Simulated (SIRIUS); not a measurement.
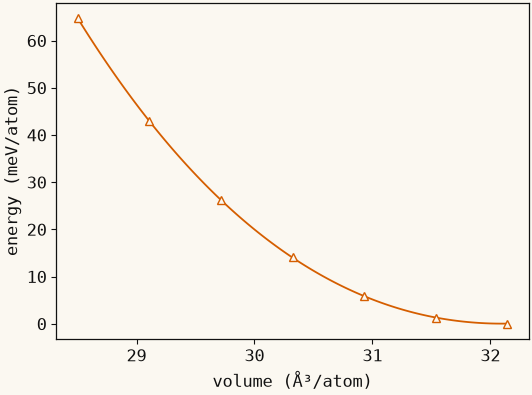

Plotted: energy against volume.

Method: plane-wave DFT, no spin polarisation; energies at scaled volumes of the given cell, shape and fractions fixed, counted from the fit's minimum, third-order Birch-Murnaghan fit (SIRIUS 7.10.0). Level: PBE.

> For which of these solids was it computed?
A. WC, P-6m2 (No. 187)
B. ZrB₂, P6/mmm (No. 191)
C. Pb, Fm-3m (No. 225)

C, Pb: energy from 0.03 meV/atom to 64.69 meV/atom, V0 32.1 Å³/atom, B0 41 GPa. The others give: WC, energy from 0.26 meV/atom to 80.68 meV/atom, V0 10.54 Å³/atom, B0 388 GPa; ZrB₂, energy from 0.08 meV/atom to 33.69 meV/atom, V0 10.28 Å³/atom, B0 238 GPa.

For Pb, limits of the calculation: the fit and the printed pressures may not fully agree, or the minimum may lie near the end of the range; spin-orbit coupling left out, heavy elements.

For WC, limits of the calculation: coarse k mesh; the atomic fractions, and in a volume scan the shape, are frozen while scaling, which makes layered, chain and framework solids too stiff.

For ZrB₂, limits of the calculation: coarse k mesh; the atomic fractions, and in a volume scan the shape, are frozen while scaling, which makes layered, chain and framework solids too stiff.

Run times: 3 timed runs behind this needed 65 s to 5.4 min of wall time each, on one thread of Arm Neoverse V1 or Arm Neoverse V2. The hosts were shared, so the times are rough.
